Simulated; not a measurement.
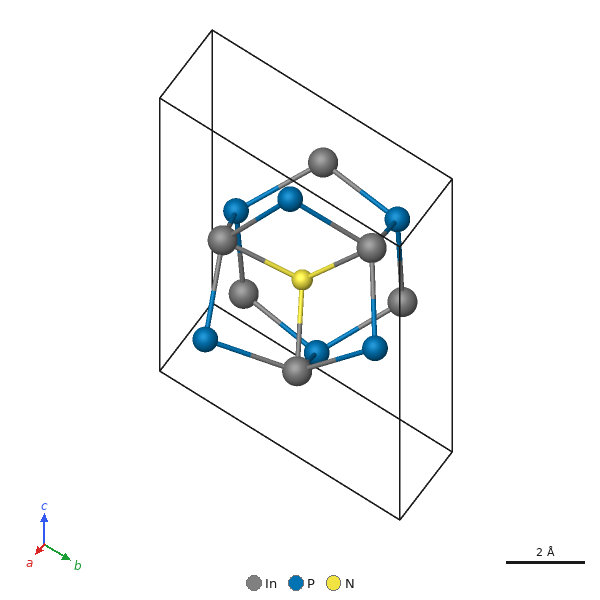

Drawn in the ball-and-stick manner and seen slightly off an axis. The frame is the supercell; atoms at its boundary are shown with their periodic copies. The host is InP, in a cell of 12 sites, and the cell is neutral.

### What imperfection does the supercell contain?

An interstitial nitrogen atom. It is bonded to three In in a trigonal pyramidal arrangement at about 2.4 Å.

Theory: DFT PBE, scalar-relativistic, plane waves, PAW. Numerical settings: a cutoff energy of 420 eV, k-grid 3×3×3, Gaussian smearing of 0.01 eV, collinear spins.

### Is a magnetic moment found?

Yes, 2.9 μB in the cell.

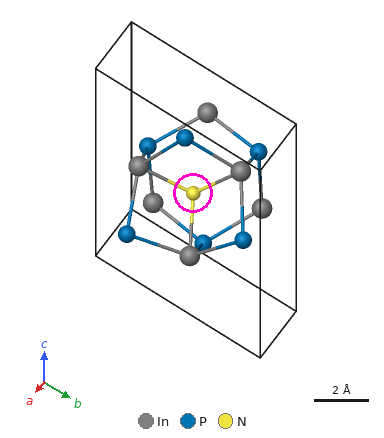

The same cell with a ring at the defect's site.

The atoms were relaxed in the host's cell with DFT PBE, scalar-relativistic, plane waves, PAW.

Timing: the PBE relaxation behind this (13 atoms in its input) needed 2.5 min of wall time on 4 threads of Arm Neoverse V1, with a peak memory of 0.92 GiB. The machine was shared with other jobs. The program was a development build.
